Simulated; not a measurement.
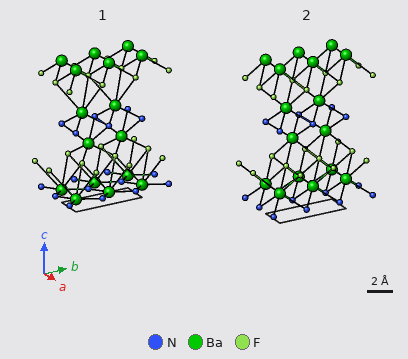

Two geometries of a slab of composition Ba2NF (cut from the R-3m phase), drawn at one scale. One is the start of a relaxation, the other its converged end. The picture is a ball-and-stick view of the 1 × 2 repeat of the cell, outlined in the plane, without the vacuum, seen slightly off an axis.

Method: DFT PBE, scalar-relativistic, plane waves, PAW. (plane-wave cutoff 420 eV; k-point mesh 9 × 9 × 1; occupations gaussian; smearing width 0.05 eV; no spin polarisation; dipole correction; atoms relaxed in a fixed cell; force threshold 0.02 eV/Å; at most 60 steps)

### Which of the two is the end point?

Structure 1 is the relaxed one. Case: (0 0 1) slab, atoms relaxed. The slab is the (0 0 1) face of Ba2NF. The largest move relative to the layer's centre is that of an N atom, 0.95 Å along the normal (+c). Largest moves by element: N 0.95 Å, Ba 0.49 Å, F 0.41 Å. The lattice vectors keep their values. Some distances before and after: Ba–F 2.975 → 3.545 Å, Ba–F 2.975 → 3.463 Å, Ba–N 2.763 → 2.316 Å, Ba–F 2.975 → 2.606 Å. Among the angles between lasting bonds that change: N–Ba–N 93.1° → 119.9°, Ba–N–Ba 93.1° → 119.9°, F–Ba–F 84.8° → 100.6°. After 9 accepted moves (10 points after the start) the energy has fallen by 1.743 eV per cell of the calculation. The largest force component goes from 2.5 to 0.0025 eV/Å. The line search rejected the trial step at point 6 of the run, counted from 0. The run took of the order of 5 core-minutes on a shared host.
